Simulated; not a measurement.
# Band-structure calculation of AlGa₃N₄ (part 1 of 2)

- system: AlGa₃N₄ (Pm, 8 atoms in the cell)
- method: DFT, r2SCAN, plane waves, PAW, no spin polarisation

The structure derives from a Materials Project entry. The geometry comes from this level: r2SCAN.

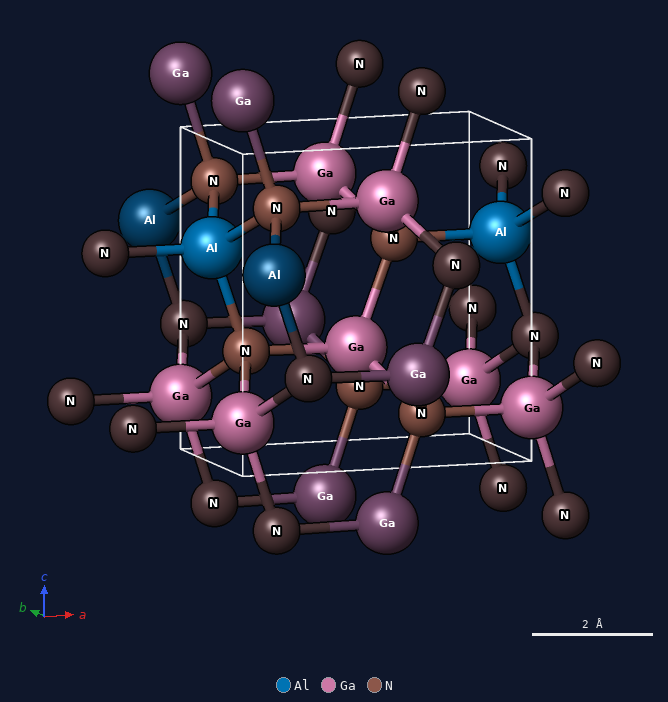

Figure 1. The input geometry (ball-and-stick view of the cell of the calculation, seen slightly off an axis; neighbours outside the cell are drawn fainter). An atom can appear more than once, as a periodic image. Near neighbours in the periodic cell (some may lie outside the picture): Al has 4 N at 1.89 to 1.90 Å; Ga has 4 N at 1.94 to 1.96 Å; N has 1 Al at 1.89 to 1.90 Å and 3 Ga at 1.94 to 1.95 Å; N has 2 Al at 1.90 Å and 2 Ga at 1.96 Å; N has 4 Ga at 1.94 to 1.95 Å.

**Input file**
```yaml
crystal:
  lattice:
    - [5.1388120946, 0.0, 9.09434e-05]
    - [0.0, 3.1634480333, 0.0]
    - [-0.0036157252, 0.0, 5.4771088326]
  atoms:
    - { symbol: Al, position: [0.0005546372, 0.5, 0.6672909972] }
    - { symbol: Ga, position: [0.4991812417, 0.5, 0.3350524077] }
    - { symbol: Ga, position: [0.4992311982, 0.0, 0.8314664859] }
    - { symbol: Ga, position: [0.999899138, 0.0, 0.1661995889] }
    - { symbol: "N", position: [0.1194217576, 0.5, 0.3406022587] }
    - { symbol: "N", position: [0.1173154929, 0.0, 0.8259313606] }
    - { symbol: "N", position: [0.6202620996, 0.0, 0.1661888852] }
    - { symbol: "N", position: [0.6317344446, 0.5, 0.6672690158] }
kpoints:
  mp_grid: { grid: [6, 8, 6] }
  band_path:
    path:
      - [0.0, 0.0, 0.0]
      - [0.0, 0.5, 0.0]
      - [0.0, 0.5, 0.5]
      - [0.0, 0.0, 0.5]
      - [-0.5, 0.0, 0.5]
      - [-0.5, 0.5, 0.5]
      - [-0.5, 0.5, 0.0]
      - [-0.5, 0.0, 0.0]
    npoints: 1
hamiltonian:
  xc: r2scan
scf:
  occupations: { method: fixed }
  n_extra_bands: 6
output:
  forces: true
  stress: true
  eigenvalues: true
  write_density: true
  write_potential: true
  elf: true
  volumetric_format: npy
```

Launch command:
```bash
dft run input.yaml --threads 4 --pin off --max-ram 5529MiB --backend cpu --events-out ev --progress --plain --runs-dir out
```

**What the program printed**
```
scf.n_extra_bands = 6 over 31 filled bands (N_el = 62.0): the run solves 37 bands
Engine: dft, aarch64-unknown-linux-gnu
Pseudopotentials: kind: paw
Pseudopotential: Al, paw, valence charge 3, recommended cutoff 500 eV (meta_gga), Al.paw
Pseudopotential: Ga, paw, valence charge 13, recommended cutoff 500 eV (meta_gga), Ga.paw
Pseudopotential: N, paw, valence charge 5, recommended cutoff 500 eV (meta_gga), N.paw
Functional definition: r2SCAN
  parameter k0 = 0.174
  parameter k1 = 0.065
  parameter a1 = 4.9479
  exchange = r2scan_x(k0 = k0, k1 = k1, a1 = a1)
  correlation = r2scan_c
Crystal: 8 atoms, lattice volume = 89.038 Å³
Basis set: ecut = 500 eV, 2239 PW (Γ), exchange–correlation on 160×96×160 points (64 copies of the dense FFT grid, shifted against one another)
Bands: 37, of which v1, the nominal top of the filled ones, is band 31 counted from 1 (30 counted from 0)
Symmetry: 2 space group operations
Space group: Pm (ITA 6), of the structure as read, at distance tolerance 4.5e-5 Å
k-points: 100 of 288 (time reversal used)
Non-local potential: Al, projectors of the file, l = 0: 2, l = 1: 2, l = 2: 1
Non-local potential: Ga, projectors of the file, l = 0: 2, l = 1: 2, l = 2: 3, l = 3: 1
Non-local potential: N, projectors of the file, l = 0: 2, l = 1: 2, l = 2: 1
PAW form: soft (Blöchl's): semilocal exchange-correlation on the pseudo side does not see the compensation charge
PAW frozen core: Al, regenerated for the run's functional (the file was generated under x = pbe(κ = 0.804, μ = 0.2195149727645171), c = pbe(β = 0.06672455060314922))
PAW frozen core: Ga, regenerated for the run's functional (the file was generated under x = pbe(κ = 0.804, μ = 0.2195149727645171), c = pbe(β = 0.06672455060314922))
PAW frozen core: N, regenerated for the run's functional (the file was generated under x = pbe(κ = 0.804, μ = 0.2195149727645171), c = pbe(β = 0.06672455060314922))
PAW one-centre angular grid: Al, 302 points (default); XC on 160 Gauss nodes
PAW one-centre angular grid: Ga, 590 points (default); XC on 160 Gauss nodes
PAW one-centre angular grid: N, 302 points (default); XC on 160 Gauss nodes
Initial density: superposition of atomic densities (neutral atoms: chi_scale 0, normalization atom), corrected by the library's trained network
Initial wavefunctions: pseudopotential atomic-orbital guess
Functional: x = r2scan, c = r2scan; τ floored in thin density (d = 2e-4 eV/Å³)
SCF iter   1: F=—  HF=-13457.455645 eV  |F-HF|=—  |Δ(HF+E_count)|=         —  Δρ=1.13e-2  dr2=5.20e-2  dr2_τ=4.40e-1  ethr=1.77e-3  ⟨swp⟩=4.7  Hψ=12720  notcnv=0  defer=358
preconditioner: auto → Resta (q_TF=auto, 2.569 Å⁻¹)  ε∞=4.5  [insulator: Δε(μ)=2.849 eV  Ē_g=16.674 eV  n_scr=22 (ndim 8)  ℏωp=31.0 eV  f_vac=0.000  ε∞_Penn≈4.5]
SCF iter   2: F=—  HF=-13457.620050 eV  |F-HF|=—  |Δ(HF+E_count)|=   1.64e-1  Δρ=5.60e-3  dr2=1.95e-2  dr2_τ=4.97e-4  ethr=8.38e-5  ⟨swp⟩=3.0  Hψ=8026  notcnv=0  defer=400
SCF iter   3: F=—  HF=-13457.618141 eV  |F-HF|=—  |Δ(HF+E_count)|=   1.91e-3  Δρ=3.44e-3  dr2=5.23e-3  dr2_τ=2.07e-4  ethr=3.14e-5  ⟨swp⟩=2.8  Hψ=6204  notcnv=0  defer=400
SCF iter   4: F=—  HF=-13457.617785 eV  |F-HF|=—  |Δ(HF+E_count)|=   3.56e-4  Δρ=3.15e-4  dr2=7.64e-5  dr2_τ=2.58e-5  ethr=8.44e-6  ⟨swp⟩=2.6  Hψ=5991  notcnv=0  defer=400
SCF iter   5: F=—  HF=-13457.617816 eV  |F-HF|=—  |Δ(HF+E_count)|=   3.12e-5  Δρ=1.59e-4  dr2=1.47e-5  dr2_τ=1.71e-6  ethr=1.23e-7  ⟨swp⟩=2.0  Hψ=6631  notcnv=0  defer=356
SCF iter   6: F=—  HF=-13457.617822 eV  |F-HF|=—  |Δ(HF+E_count)|=   5.79e-6  Δρ=6.33e-5  dr2=4.20e-6  dr2_τ=5.59e-7  ethr=2.38e-8  ⟨swp⟩=2.0  Hψ=6621  notcnv=0  defer=379
SCF iter   7: F=—  HF=-13457.617821 eV  |F-HF|=—  |Δ(HF+E_count)|=   8.05e-7  Δρ=1.56e-5  dr2=2.19e-7  dr2_τ=1.89e-8  ethr=6.77e-9  ⟨swp⟩=2.0  Hψ=4890  notcnv=0  defer=382
SCF iter   8: F=-13457.617821 eV  HF=-13457.617821 eV  |F-HF|=4.68e-8  |Δ(HF+E_count)|=   5.46e-8  Δρ=8.98e-6  dr2=7.74e-8  dr2_τ=3.84e-9  ethr=1.61e-10  ⟨swp⟩=15.2  Hψ=28277  notcnv=0
SCF 1 converged in 8 iterations: F = -13457.617821 eV  dr2 = 7.74e-8
  greatest PAW one-centre occupation: 0.995 electrons in one spin orbital (limit 2), on the Ga atom at site 3 (counted from 0), in its partial waves of l = 2
NSCF: frozen V_eff on 8 k-points
SCF converged after 8 iterations
Free energy (F): -13457.617821 eV
Harris-Foulkes:  -13457.617821 eV  (|F-HF|=4.68e-8)
Internal energy: -13457.617821 eV  (E = F + TS)
E sigma→0 (E₀):  -13457.617821 eV
Fermi energy:    8.900967 eV
--- Per-component energies (eV) ---
  E_band       = -45.068566
  E_kinetic    = 902.093327
  E_local      = -6615.514483  (includes V_loc(G=0)·N_el)
  E_nonlocal   = 1483.787961
  E_hartree    = 3042.843392
  E_xc         = -464.203712
  E_vxc        = -550.103825  (∫ρ·V_xc dr)
  E_paw        = -7014.644213  (= ΣΔE_a)
  E_vpaw       = -1380.947148  (= ΣTr[D̂ρ^β])
  E_aug_tail   = -0.000053  (compensation charges beyond the density's cutoff)
  E_vtau       = 29.921712  (kinetic-family band-sum trace: ∫τ·v_τ [+ j·A + Jᵃ·Aᵃ] dr)
  E_ewald      = -4789.842465
  E_core_change = -2.137576  (= ΣΔE_core)
  E_smearing   = -0.000000  (= −TS)
  E_closure    = -0.000000  (closes the sum)
  Σ components = -13457.617821   (vs F -13457.617821, Δ=0.00e0)
--- Forces (eV/Å), atoms counted from 1 ---
  atom   1  Al    -0.00040218     0.00000000    -0.00002880
  atom   2  Ga    -0.00039368     0.00000000     0.00041941
  atom   3  Ga     0.00013789     0.00000000    -0.00067412
  atom   4  Ga    -0.00095476     0.00000000    -0.00025128
  atom   5  N      0.00005357    -0.00000000     0.00095728
  atom   6  N      0.00020403    -0.00000000    -0.00076024
  atom   7  N     -0.00020562     0.00000000     0.00004415
  atom   8  N      0.00133421     0.00000000     0.00028067
  max |Σ_I F_I| component: 2.27e-4 eV/Å
--- Stress (GPa, compression-positive) ---
        0.008246       0.000000       0.000137
        0.000000      -0.006851       0.000000
        0.000074       0.000000      -0.009813
  P = ⅓ Tr σ = -0.0028 GPa (-0.028 kbar)
--- Band table (eV; the first three rows and the last of 100) ---
  k-point 0: bands = ["-7.7289", "-6.7451", "-6.5434", "-6.2430", "-4.8076", "-4.8075", "-4.7915", "-4.7435", "-4.6904", "-4.6459", "-4.6362", "-4.5890", "-4.5370", "-4.4841", "-4.4822", "-4.4268", "-3.7129", "-3.6197", "-3.0752", "1.9258", "2.5823", "3.8331", "4.8071", "6.2175", "6.7292", "7.7252", "7.8325", "8.0374", "8.8133", "8.8675", "8.9010", "11.7873", "14.1904", "14.7763", "15.2633", "16.0172", "18.7888"]
  k-point 1: bands = ["-7.6568", "-6.7778", "-6.5490", "-6.2559", "-4.8072", "-4.7994", "-4.7755", "-4.7388", "-4.6885", "-4.6477", "-4.6392", "-4.5892", "-4.5406", "-4.4945", "-4.4869", "-4.4312", "-3.9560", "-3.5538", "-3.0226", "2.0360", "2.8155", "4.0163", "4.5846", "6.3056", "7.0657", "7.3644", "7.6453", "8.0397", "8.3070", "8.7682", "8.8454", "12.2965", "14.5605", "14.8444", "15.4202", "16.0826", "18.5968"]
  k-point 2: bands = ["-7.4590", "-6.9187", "-6.5413", "-6.2819", "-4.8022", "-4.7852", "-4.7270", "-4.7207", "-4.6880", "-4.6557", "-4.6382", "-4.5893", "-4.5503", "-4.5170", "-4.4985", "-4.4375", "-4.3012", "-3.4576", "-3.0414", "2.3452", "3.2334", "4.0094", "5.0098", "6.2672", "6.5520", "7.2379", "7.3532", "7.6834", "8.1485", "8.5819", "8.6936", "13.2451", "14.7012", "15.3497", "15.8135", "16.4707", "17.9227"]
  k-point 99: bands = ["-6.6908", "-6.5162", "-6.4275", "-6.0507", "-4.7770", "-4.7465", "-4.6703", "-4.6644", "-4.6358", "-4.6235", "-4.5810", "-4.5422", "-4.5262", "-4.4494", "-4.4372", "-3.8659", "-3.4111", "-3.3258", "-3.1929", "2.1567", "2.2794", "2.3207", "3.0230", "6.7622", "6.8819", "7.0145", "7.0268", "7.0927", "7.1430", "7.2180", "7.2319", "13.8840", "13.9411", "13.9934", "14.4179", "16.8282", "17.5177"]
```

**File bands.tsv**
```
# k_distance	band_0	band_1	band_2	band_3	band_4	band_5	band_6	band_7	band_8	band_9	band_10	band_11	band_12	band_13	band_14	band_15	band_16	band_17	band_18	band_19	band_20	band_21	band_22	band_23	band_24	band_25	band_26	band_27	band_28	band_29	band_30	band_31	band_32	band_33	band_34	band_35	band_36
# fermi_ev = 8.900967
# lock_threshold_ev = 1e-6
# [0, 0, 0] at k_distance = 0.000000
# [0, 0.5, 0] at k_distance = 0.993091
# [0, 0.5, 0.5] at k_distance = 1.566677
# [0, 0, 0.5] at k_distance = 2.559768
# [-0.5, 0, 0.5] at k_distance = 3.171115
# [-0.5, 0.5, 0.5] at k_distance = 4.164206
# [-0.5, 0.5, 0] at k_distance = 4.737792
# [-0.5, 0, 0] at k_distance = 5.730883
# levels_relative_to = fermi_ev
# free_energy_ev = -13457.617821
# largest_residual_norms_ev = 2.867e-4 3.585e-4 3.017e-4 3.364e-4 7.509e-4 8.094e-4 1.295e-3 9.776e-4 1.551e-3 1.748e-3 1.369e-3 9.805e-4 9.738e-4 1.711e-3 1.845e-3 7.452e-4 1.909e-3 2.247e-4 2.865e-4 6.478e-4 5.059e-4 6.246e-4 4.169e-4 1.016e-3 7.237e-4 1.036e-3 9.268e-4 9.445e-4 8.703e-4 7.603e-4 1.128e-3 1.026e-3 9.120e-4 8.069e-4 1.340e-3 9.361e-4 1.380e-3
0.000000	-16.629831	-15.646090	-15.444336	-15.143925	-13.708555	-13.708488	-13.692495	-13.644427	-13.591338	-13.546905	-13.537205	-13.489928	-13.437953	-13.385071	-13.383184	-13.327767	-12.613855	-12.520709	-11.976181	-6.975170	-6.318619	-5.067893	-4.093878	-2.683468	-2.171775	-1.175736	-1.068462	-0.863550	-0.087709	-0.033443	0.000000	2.886351	5.289416	5.875294	6.362366	7.116252	9.887802
0.993091	-15.663607	-15.542509	-15.274376	-15.054393	-13.660991	-13.630721	-13.595873	-13.544837	-13.514480	-13.497495	-13.463698	-13.461351	-13.422871	-13.392639	-13.387161	-12.830697	-12.613673	-11.862705	-11.801532	-5.586041	-5.420635	-5.220669	-4.811045	-4.163895	-4.002252	-3.855562	-3.529646	-2.115494	-2.098386	-1.867808	-1.810233	6.203554	6.250034	7.574175	7.773218	8.508847	8.574410
1.566677	-15.662157	-15.557523	-15.259953	-15.027835	-13.640136	-13.626430	-13.626148	-13.557350	-13.516309	-13.497820	-13.471036	-13.467792	-13.422950	-13.339470	-13.336048	-12.740775	-12.427311	-12.071811	-11.962386	-6.472610	-6.241271	-5.318025	-4.831240	-4.138675	-3.988396	-2.673087	-2.656330	-2.201129	-2.149652	-1.017669	-0.883216	5.525344	5.843096	6.229442	6.362826	6.626935	7.413140
```

Timing: the r2SCAN single point behind this (8 atoms in its input) took 24 s of wall time on 4 threads of Arm Neoverse V1, with a peak memory of 0.66 GiB. The host was shared with other jobs. The program was a development build.
